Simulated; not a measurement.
PbIF and related structures: several calculations on one system

**1. Relaxation**

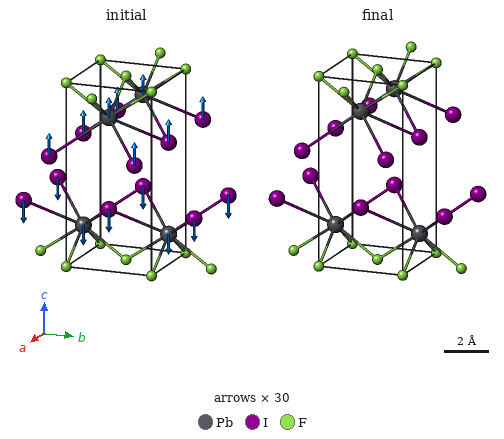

The structure of solid PbIF (set up in P4/nmm) before (left) and after (right) a relaxation, at one scale. The blue arrows give the displacements (the part carried along by the change of the cell is left out), magnified 30 times.

The picture is a ball-and-stick view of the cell of the calculation, seen slightly off an axis.

Computed with an electronic-structure code, DFT PBEsol, scalar-relativistic, plane waves, PAW. (plane-wave cutoff 420 eV; k-point mesh 6 × 6 × 4; occupations gaussian; smearing width 0.02 eV; no spin polarisation; cell and atoms relaxed; force threshold 0.005 eV/Å; at most 80 steps)

### Summarise the run.

The largest moves relative to the cell, 0.038 Å, are those of I atoms. Largest moves by element: I 0.038 Å, Pb 0.033 Å. F stays in place. The volume changes by −0.3 %, with a = b 4.237 → 4.162 Å (−1.8 %), c 8.800 → 9.091 Å (+3.3 %). Near-neighbour distances that change, for instance: I–Pb 3.361 → 3.335 Å, F–Pb 2.563 → 2.540 Å. Bond angles that change, for instance: I–Pb–I 126.1° → 123.9°, Pb–I–Pb 126.1° → 123.9°. The space group stays P4/nmm (No. 129). After 7 accepted moves (9 points after the start) the energy has fallen by 3.4 meV per atom. The largest force component goes from 0.082 to 0.00022 eV/Å. Pressure: −1.03 GPa at the start and 0.01 GPa at the end. The SCF was repeated twice at an unchanged geometry on a basis and grid sized afresh for the cell, which shifted the energy by 0.1 meV per atom at most.

**2. Relaxation**

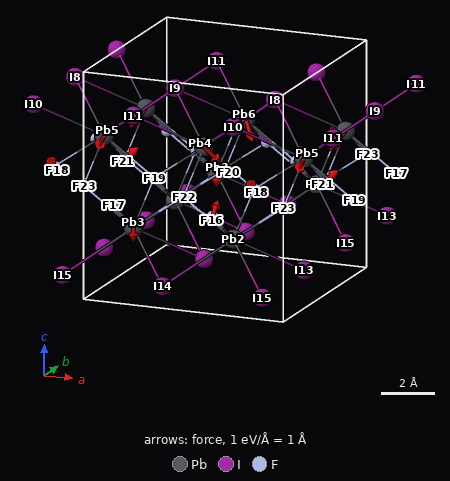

Starting geometry of a defect cell of composition Pb₇I₈F₈ (cell charge −2) with the computed forces as red arrows. A ball-and-stick model of the cell of the calculation (origin shifted), seen slightly off an axis.

Case: Pb vacancy, atoms relaxed.

These are results of DFT PBEsol, scalar-relativistic, plane waves, PAW, not measurements.

Input file:
```yaml
crystal:
  lattice:
    - [0.0, -8.3240882252, 0.0]
    - [-8.3240882252, 0.0, 0.0]
    - [0.0, 0.0, -9.0907796147]
  atoms:
    - { symbol: Pb, position: [1.0, 0.25, 0.839722475] }
    - { symbol: Pb, position: [0.5, 0.75, 0.839722475] }
    - { symbol: Pb, position: [1.0, 0.75, 0.839722475] }
    - { symbol: Pb, position: [0.25, 0.0, 0.160277525] }
    - { symbol: Pb, position: [0.75, 0.0, 0.160277525] }
    - { symbol: Pb, position: [0.25, 0.5, 0.160277525] }
    - { symbol: Pb, position: [0.75, 0.5, 0.160277525] }
    - { symbol: I, position: [0.5, 0.25, 0.3328856151] }
    - { symbol: I, position: [0.0, 0.25, 0.3328856151] }
    - { symbol: I, position: [0.5, 0.75, 0.3328856151] }
    - { symbol: I, position: [0.0, 0.75, 0.3328856151] }
    - { symbol: I, position: [0.25, 0.0, 0.6671143849] }
    - { symbol: I, position: [0.75, 0.0, 0.6671143849] }
    - { symbol: I, position: [0.25, 0.5, 0.6671143849] }
    - { symbol: I, position: [0.75, 0.5, 0.6671143849] }
    - { symbol: F, position: [0.5, 0.5, 1.0] }
    - { symbol: F, position: [1.0, 0.5, 1.0] }
    - { symbol: F, position: [0.5, 1.0, 1.0] }
    - { symbol: F, position: [1.0, 1.0, 1.0] }
    - { symbol: F, position: [0.25, 0.25, 1.0] }
    - { symbol: F, position: [0.75, 0.25, 1.0] }
    - { symbol: F, position: [0.25, 0.75, 1.0] }
    - { symbol: F, position: [0.75, 0.75, 1.0] }
total_charge: -2
basis:
  ecutwfc: 420
kpoints:
  mp_grid: { grid: [4, 4, 4] }
hamiltonian:
  xc: pbesol
scf:
  occupations: { method: gaussian, width: 0.05 }
output:
  forces: true
  stress: true
  eigenvalues: true
  write_density: true
  write_potential: true
  elf: true
  volumetric_format: npy
relax:
  adjacent_minimum: "off"
  f_tol: 0.02
  max_steps: 50
```

Command:
```bash
dft run input.yaml --threads 4 --pin off --max-ram 9216MiB --backend cpu --events-out ev --progress --plain --runs-dir out
```

Is this structure relaxed? If not, where do the atoms go?

It isn't relaxed: the largest force vector, on Pb atoms, is 1.04 eV/Å. The final displacements follow the starting forces only in part (cosine between the two patterns 0.80). The largest moves, 0.22 Å, are those of F16, F18, F20 and F21. F20 goes along [−2 0 1]. By element the largest moves are F 0.22 Å, Pb 0.18 Å, I 0.07 Å. The cell stays as it was. Some distances before and after: Pb4–F18 2.540 → 2.421 Å, Pb3–I12 3.335 → 3.230 Å, Pb4–I10 3.335 → 3.417 Å, Pb3–F17 2.540 → 2.618 Å. Among the angles between lasting bonds that change: F16–Pb2–F18 110.0° → 99.8°, Pb5–F21–Pb7 110.0° → 116.9°, I12–Pb3–I15 123.9° → 130.7°. After 5 geometry steps the energy has fallen by 0.593 eV per cell of the calculation. The largest force component goes from 0.75 to 0.0044 eV/Å. The run took of the order of 10 core-minutes on a shared host.

Limits of the set-up: the periodic images lie only 8.3 Å apart, so the values are limited by the cell's size; the cell is charged, on a uniform background, and energies carry no finite-size correction.

**3. Vacancy jump**

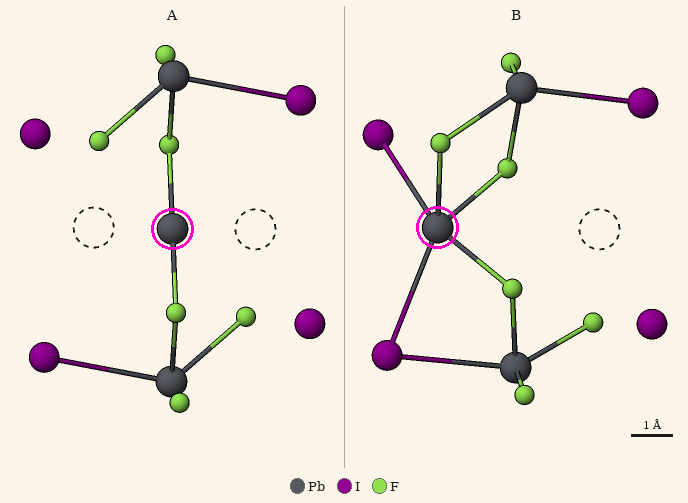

A vacancy jump of lead in PbIF (P4/nmm phase), in a cell of charge −2 (on a uniform background) with 23 atoms, whose images lie 8.3 Å apart. One frame is the relaxed vacancy; in the other the neighbouring Pb atom (ringed) was set half-way along its jump of 4.14 Å and all atoms were relaxed in the symmetry of that start. Dashed circles mark empty sites. A ball-and-stick model of the slice 3.8 Å thick through the jump, out to 4.9 Å from its middle, seen across the jump.

All numbers below come from DFT PBEsol, scalar-relativistic, plane waves, PAW. (plane-wave cutoff 420 eV; k-point mesh 4 × 4 × 4; occupations gaussian; smearing width 0.05 eV; no spin polarisation; atoms relaxed in a fixed cell; force threshold 0.02 eV/Å).

> What does the half-way point cost?

Frame A is the half-way start after relaxation. It lies 1.61 eV above the relaxed vacancy. The atom stays half-way, on the straight line. The symmetry of the start was kept and can hold it there, so for a path with one hump at the middle this is the barrier or an upper bound to it. There it has 2 F as nearest neighbours, the closest at 2.24 Å. The gap on the mesh is 2.09 eV with the relaxed vacancy and 2.00 eV half-way.

Limits of the set-up: the periodic images lie only 8.3 Å apart, so the values are limited by the cell's size; the cell is charged, on a uniform background, and energies carry no finite-size correction.
